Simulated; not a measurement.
Band-structure calculation of MgZnO$_{2}$ (part 2 of 2)

Continued. System: MgZnO$_{2}$ (4 atoms in the cell). Method: DFT, HSE06, plane waves, PAW, no spin polarisation; cutoff 420 eV, 6×6×4 k-mesh, fixed occupations. The structure derives from a Materials Project entry. The geometry comes from this level: r2SCAN (a point of a series of strains).

Geometry of the input (Å; fractional positions):
```
3.2607  0.0000  0.0000
-1.6303  2.8238  0.0000
0.0000  0.0000  5.1291
Mg 0.3333  0.6667  0.4968
Zn 0.6667  0.3333  0.0029
O  0.3333  0.6667  0.8835
O  0.6667  0.3333  0.3888
```

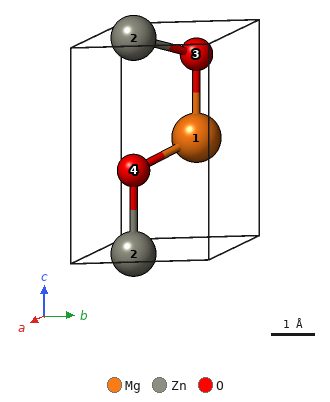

**Figure 1.** The structure as given in the input (ball-and-stick view of the cell of the calculation, seen slightly off an axis; atoms are numbered from 1 in the order of the input).

## Log, continued
```
SCF iter   1: F=—  HF=-6380.910025 eV  |F-HF|=—  |Δ(HF+E_count)|=         —  Δρ=1.95e-2  dr2=9.96e-2  ethr=6.72e-7  ⟨swp⟩=7.2  Hψ=2824  notcnv=0
preconditioner: auto → none  [insulator: Δε(μ)=3.608 eV  Ē_g=16.873 eV  n_scr=22 (ndim 8)  ℏωp=27.6 eV  f_vac=0.038]
SCF iter   2: F=—  HF=-6380.878841 eV  |F-HF|=—  |Δ(HF+E_count)|=   3.12e-2  Δρ=4.24e-3  dr2=5.76e-3  ethr=6.72e-7  ⟨swp⟩=5.0  Hψ=2286  notcnv=0
SCF iter   3: F=—  HF=-6380.889837 eV  |F-HF|=—  |Δ(HF+E_count)|=   1.10e-2  Δρ=4.58e-3  dr2=4.99e-3  ethr=6.72e-7  ⟨swp⟩=4.2  Hψ=2106  notcnv=0
SCF iter   4: F=—  HF=-6380.888926 eV  |F-HF|=—  |Δ(HF+E_count)|=   9.11e-4  Δρ=1.68e-3  dr2=6.23e-4  ethr=6.72e-7  ⟨swp⟩=4.0  Hψ=1822  notcnv=0
SCF iter   5: F=—  HF=-6380.889622 eV  |F-HF|=—  |Δ(HF+E_count)|=   6.96e-4  Δρ=8.26e-4  dr2=2.10e-4  ethr=6.72e-7  ⟨swp⟩=3.5  Hψ=1576  notcnv=0
SCF iter   6: F=—  HF=-6380.889556 eV  |F-HF|=—  |Δ(HF+E_count)|=   6.64e-5  Δρ=3.42e-4  dr2=5.66e-5  ethr=5.94e-7  ⟨swp⟩=3.0  Hψ=1565  notcnv=0
SCF iter   7: F=-6380.889541 eV  HF=-6380.889541 eV  |F-HF|=3.91e-7  |Δ(HF+E_count)|=   1.49e-5  Δρ=4.30e-5  dr2=1.03e-6  ethr=1.44e-7  ⟨swp⟩=3.0  Hψ=1332  notcnv=0
SCF 2 stopped early in 7 iterations: F = -6380.889541 eV  dr2 = 1.03e-6
  Residual-converged pass: ⟨swp⟩=4.0  Hψ=1728  notcnv=0  max |occ|·‖R‖ = 6.1e-6 eV (tolerance 6.7e-6 eV)  dr2=9.92e-7  dr2_onsite=9.62e-8  max |Δocc| = 0.0e0
hybrid outer 1: dexx = +1.595e-2 eV, tail = 8.14e-5 eV
Exchange kernel: α = 0.2500, screened, ω = 0.2079 Å⁻¹, Wigner–Seitz truncation, v(0) = 1044.6195 eV·Å³, q-mesh 6×6×4, nearest image of the exchange supercell L = 19.56 Å, pair-density grid 15×15×25, without the augmentation charges, whose exchange is taken in its separable form by FFT convolution over the k-point mesh (sized by the pseudopotential files, 20×20×36 at the most), smooth part of the exact exchange by density-matrix convolution
Frozen-core exchange: fock
SCF iter   1: F=—  HF=-6380.888836 eV  |F-HF|=—  |Δ(HF+E_count)|=         —  Δρ=1.11e-4  dr2=4.68e-6  ethr=1.20e-6  ⟨swp⟩=3.0  Hψ=1217  notcnv=0
preconditioner: auto → none  [insulator: Δε(μ)=3.536 eV  Ē_g=16.684 eV  n_scr=22 (ndim 8)  ℏωp=27.6 eV  f_vac=0.048]
SCF iter   2: F=—  HF=-6380.888837 eV  |F-HF|=—  |Δ(HF+E_count)|=   2.85e-7  Δρ=2.18e-5  dr2=2.81e-7  ethr=9.65e-9  ⟨swp⟩=4.0  Hψ=1853  notcnv=0
SCF iter   3: F=—  HF=-6380.888838 eV  |F-HF|=—  |Δ(HF+E_count)|=   1.00e-6  Δρ=1.66e-5  dr2=8.96e-8  ethr=3.51e-10  ⟨swp⟩=4.3  Hψ=1930  notcnv=0
SCF iter   4: F=—  HF=-6380.888838 eV  |F-HF|=—  |Δ(HF+E_count)|=   2.25e-8  Δρ=2.96e-6  dr2=6.08e-9  ethr=2.28e-10  ⟨swp⟩=3.0  Hψ=1401  notcnv=0
SCF iter   5: F=-6380.888838 eV  HF=-6380.888838 eV  |F-HF|=5.63e-9  |Δ(HF+E_count)|=   2.37e-8  Δρ=4.19e-6  dr2=6.09e-9  ethr=6.89e-12  ⟨swp⟩=4.7  Hψ=1754  notcnv=0  defer=4
SCF 3 converged in 5 iterations: F = -6380.888838 eV  dr2 = 6.09e-9
  Residual-converged pass: ⟨swp⟩=3.1  Hψ=1298  notcnv=0  max |occ|·‖R‖ = 6.0e-7 eV (tolerance 6.3e-7 eV)  dr2=6.08e-9  dr2_onsite=1.04e-9  max |Δocc| = 0.0e0
hybrid outer 2: dexx = +1.005e-6 eV, tail = 3.80e-8 eV, Δε = 4.41e-3 eV (about 1.40e-4 eV left of the loop's levels), ΔF = 4.10e-3 eV/Å (tail 7.47e-4)
NSCF: frozen V_eff on 6 k-points
hybrid SCF converged: 2 outer / 12 inner (+3 warm-up), last move |dexx| = 1.01e-6 eV, tail = 3.80e-8 eV
Stability not checked: this state was not tested for a lower state beside it, because the functional holds exact exchange (a hybrid, or Hartree-Fock), whose exchange loop this test does not read (fock_operator; see scf.lower_state_search)
Free energy (F): -6380.888838 eV
Frozen-core exchange: fock
Harris-Foulkes:  -6380.888838 eV  (|F-HF|=5.63e-9)
Internal energy: -6380.888838 eV  (E = F + TS)
E sigma→0 (E₀):  -6380.888838 eV
Fermi energy:    5.094706 eV
--- Per-component energies (eV) ---
  E_band       = -384.559766
  E_kinetic    = 562.407230
  E_local      = -3887.815034  (includes V_loc(G=0)·N_el)
  E_nonlocal   = 812.008522
  E_hartree    = 1503.616912
  E_xc         = -251.459850
  E_vxc        = -222.491658  (∫ρ·V_xc dr)
  E_exx        = -132.768975  (= α·E_x^exact, valence–valence)
  E_paw        = -2373.973479  (= ΣΔE_a)
  E_vpaw       = -390.371338  (= ΣTr[D̂ρ^β])
  E_aug_tail   = 0.004507  (compensation charges beyond the density's cutoff)
  E_ewald      = -2613.461137
  E_core_change = 0.552466  (= ΣΔE_core)
  E_smearing   = -0.000000  (= −TS)
  E_closure    = 0.000000  (closes the sum)
  Σ components = -6380.888838   (vs F -6380.888838, Δ=-9.09e-13)
--- Forces (eV/Å), atoms counted from 1 ---
  atom   1  Mg    -0.00000000     0.00000000     0.02595320
  atom   2  Zn    -0.00000000    -0.00000000    -0.02584344
  atom   3  O     -0.00000000    -0.00000000    -0.03681775
  atom   4  O     -0.00000000    -0.00000000     0.03642944
  max |Σ_I F_I| component: 2.79e-4 eV/Å
--- Stress (GPa, compression-positive) ---
        0.777070       0.000000       0.000000
        0.000000       0.777070      -0.000000
        0.000000      -0.000000       0.761784
  P = ⅓ Tr σ = 0.7720 GPa (7.720 kbar)
--- Band table (eV; the first three rows and the last of 24) ---
  k-point 0: bands = ["-71.7051", "-36.6259", "-36.5966", "-36.5966", "-13.7217", "-12.8627", "-1.1152", "-1.1152", "-0.6433", "-0.1845", "-0.1845", "0.4448", "3.7313", "3.7313", "4.8720", "5.0947", "5.0947", "8.6315", "13.8685", "16.1831", "20.6106", "20.6106"]
  k-point 1: bands = ["-71.7051", "-36.6259", "-36.5966", "-36.5966", "-13.6226", "-12.9725", "-1.1163", "-1.1163", "-0.9073", "-0.1914", "-0.1914", "0.9785", "3.7735", "3.7735", "4.2068", "5.0647", "5.0647", "9.5494", "13.1000", "16.9253", "20.4620", "20.4620"]
  k-point 2: bands = ["-71.7051", "-36.6259", "-36.5966", "-36.5966", "-13.4672", "-13.1388", "-1.1175", "-1.1175", "-1.0765", "-0.1983", "-0.1983", "1.5361", "3.5287", "3.8176", "3.8176", "5.0325", "5.0325", "10.8629", "11.9165", "18.5360", "18.7031", "20.3488"]
  k-point 23: bands = ["-71.7029", "-36.6245", "-36.6216", "-36.6145", "-12.9457", "-12.6335", "-0.8884", "-0.6739", "-0.5850", "-0.2244", "0.1548", "0.6556", "1.8630", "2.1452", "2.7548", "3.8493", "4.2904", "14.7699", "15.2654", "15.7344", "15.9542", "16.6122"]
```

## File bands.tsv
```
# k_distance	band_0	band_1	band_2	band_3	band_4	band_5	band_6	band_7	band_8	band_9	band_10	band_11	band_12	band_13	band_14	band_15	band_16	band_17	band_18	band_19	band_20	band_21
# fermi_ev = 5.094706
# lock_threshold_ev = 1e-6
# [0, 0, 0] at k_distance = 0.000000
# [0.5, 0, 0] at k_distance = 1.112523
# [0.3333333333, 0.3333333333, 0] at k_distance = 1.754838
# [0, 0, 0.5] at k_distance = 3.178015
# [0.5, 0, 0.5] at k_distance = 4.290538
# [0.3333333333, 0.3333333333, 0.5] at k_distance = 4.932853
# levels_relative_to = fermi_ev
# free_energy_ev = -6380.888838
# largest_residual_norms_ev = 1.600e-4 2.901e-4 3.232e-4 2.359e-4 6.195e-4 8.164e-4 1.650e-3 1.718e-3 1.467e-3 1.614e-3 1.447e-3 9.047e-4 9.026e-4 9.361e-4 7.446e-4 1.151e-3 1.187e-3 9.812e-4 1.130e-3 1.723e-3 2.602e-3 2.653e-3
0.000000	-76.799815	-41.720615	-41.691350	-41.691350	-18.816405	-17.957359	-6.209916	-6.209916	-5.737988	-5.279231	-5.279231	-4.649954	-1.363368	-1.363368	-0.222741	0.000000	0.000000	3.536817	8.773753	11.088357	15.515897	15.515897
1.112523	-76.797868	-41.724453	-41.716724	-41.698905	-18.145772	-17.754302	-6.090651	-5.793761	-5.468627	-5.284441	-5.187631	-4.279692	-3.033120	-2.661353	-2.074312	-1.365277	-0.834351	8.575887	9.149837	9.676203	12.013474	14.222468
1.754838	-76.797628	-41.719178	-41.716300	-41.709207	-18.048866	-17.743249	-5.914303	-5.650586	-5.558141	-5.319768	-4.980601	-3.759686	-3.732318	-2.587942	-2.034841	-1.805273	-1.746758	9.520773	9.994825	10.326293	11.268244	13.399986
3.178015	-76.799822	-41.720647	-41.691347	-41.691347	-18.561902	-18.233505	-6.212196	-6.212196	-6.171197	-5.292971	-5.292971	-3.558621	-1.565997	-1.277084	-1.277084	-0.062215	-0.062215	5.768190	6.821812	13.441343	13.608364	15.254118
4.290538	-76.797875	-41.724439	-41.716720	-41.698900	-18.096635	-17.783733	-6.187109	-5.812685	-5.682880	-5.260742	-5.193058	-4.653053	-3.414908	-1.768856	-1.712956	-1.150342	-0.850619	8.001933	8.361662	11.099238	12.175403	13.425026
4.932853	-76.797634	-41.719164	-41.716292	-41.709203	-18.040403	-17.728220	-5.983138	-5.768643	-5.679743	-5.319123	-4.939949	-4.439094	-3.231721	-2.949464	-2.339908	-1.245395	-0.804311	9.675216	10.170658	10.639663	10.859462	11.517475
```

## File rho_z.tsv
```
# z_ang	rho[e/angstrom^3]
# format = dft-planar-average/11
# lattice	3.260695628	0.000000000	0.000000000
# lattice	-1.630347814	2.823845248	0.000000000
# lattice	0.000000000	0.000000000	5.129142908
# sites	4
# site	12	-0.000000000	1.882563499	2.548124338
# site	30	1.630347814	0.941281749	0.014929618
# site	8	-0.000000000	1.882563499	4.531659847
# site	8	1.630347814	0.941281749	1.994127432
0.000000	1.949079e0
0.142476	1.627352e0
0.284952	1.010851e0
0.427429	5.308375e-1
0.569905	2.868603e-1
0.712381	1.798788e-1
0.854857	1.350583e-1
0.997333	1.268909e-1
1.139810	1.480372e-1
1.282286	1.996284e-1
1.424762	2.918568e-1
1.567238	4.358740e-1
1.709714	6.128956e-1
1.852190	7.775458e-1
1.994667	9.226485e-1
2.137143	1.116979e0
2.279619	1.405782e0
2.422095	1.668883e0
2.564571	1.676019e0
2.707048	1.328843e0
2.849524	7.990443e-1
2.992000	3.669400e-1
3.134476	1.533181e-1
3.276952	9.080475e-2
3.419429	8.628520e-2
3.561905	1.051501e-1
3.704381	1.458839e-1
3.846857	2.154120e-1
3.989333	3.286618e-1
4.131810	4.954478e-1
4.274286	6.874303e-1
4.416762	8.523362e-1
4.559238	9.708252e-1
4.701714	1.095715e0
4.844191	1.347985e0
4.986667	1.744005e0
```

## File v_z.tsv
```
# z_ang	v_es[eV]	v_tot[eV]
# format = dft-planar-average/11
# xc	hse06
# density_cutoff_ev	1680
# datasets	Mg=:simpson_from_first_knot:soft:fock:shift=0	Zn=:simpson_from_first_knot:soft:fock:shift=0	O=:simpson_from_first_knot:soft:fock:shift=0
# lattice	3.260695628	0.000000000	0.000000000
# lattice	-1.630347814	2.823845248	0.000000000
# lattice	0.000000000	0.000000000	5.129142908
# sites	4
# site	12	-0.000000000	1.882563499	2.548124338
# site	30	1.630347814	0.941281749	0.014929618
# site	8	-0.000000000	1.882563499	4.531659847
# site	8	1.630347814	0.941281749	1.994127432
0.000000	-1.305973e0	-1.213590e1
0.142476	-5.205208e-2	-1.026399e1
0.284952	9.958653e-1	-8.430922e0
0.427429	2.443387e0	-6.021830e0
0.569905	4.191996e0	-3.259031e0
0.712381	6.129245e0	-4.004338e-1
0.854857	7.952650e0	1.669846e0
0.997333	9.152938e0	2.745982e0
1.139810	9.588267e0	3.178983e0
1.282286	9.439171e0	2.643676e0
1.424762	8.050372e0	7.311625e-1
1.567238	5.880310e0	-2.060542e0
1.709714	3.626815e0	-4.945879e0
1.852190	1.340493e0	-7.788215e0
1.994667	-8.824112e-1	-1.049003e1
2.137143	-2.892218e0	-1.275922e1
2.279619	-4.266631e0	-1.409372e1
2.422095	-4.618066e0	-1.415730e1
2.564571	-3.574424e0	-1.258057e1
2.707048	-1.629490e0	-9.938810e0
2.849524	5.393436e-1	-6.950698e0
2.992000	3.050096e0	-3.610383e0
3.134476	5.391736e0	-5.207002e-1
3.276952	7.149603e0	1.502652e0
3.419429	8.353173e0	2.593439e0
3.561905	9.175635e0	3.179180e0
3.704381	9.684257e0	3.321588e0
3.846857	9.519267e0	2.615274e0
3.989333	8.069846e0	3.866853e-1
4.131810	5.998747e0	-2.463405e0
4.274286	3.499684e0	-5.684611e0
4.416762	7.309048e-1	-9.068909e0
4.559238	-1.500206e0	-1.193055e1
4.701714	-2.784845e0	-1.372301e1
4.844191	-3.086134e0	-1.430496e1
4.986667	-2.568951e0	-1.374063e1
```

## Results in brief

| quantity | value |
| --- | --- |
| outcome | converged |
| space group (tolerance 0.01 Å) | P3m1 (156) |
| electrons treated | 34 |
| free energy | −6380.8888 eV |
| Fermi energy | 5.095 eV |
| gap on the k-point mesh | 3.54 eV |
| pressure | 0.77 GPa |
| largest force (length of the vector) | 0.037 eV/Å |
| hardware | 4 threads of Arm Neoverse V1, 24 GiB of memory available, shared host |
| wall time | 32 s (CPU time 1.9 min) |
| peak memory | 1.4 GiB |

## Notes

The program warns: the exchange loop's threshold is looser than advised for the stress; the SCF threshold is looser than advised for the printed stress.
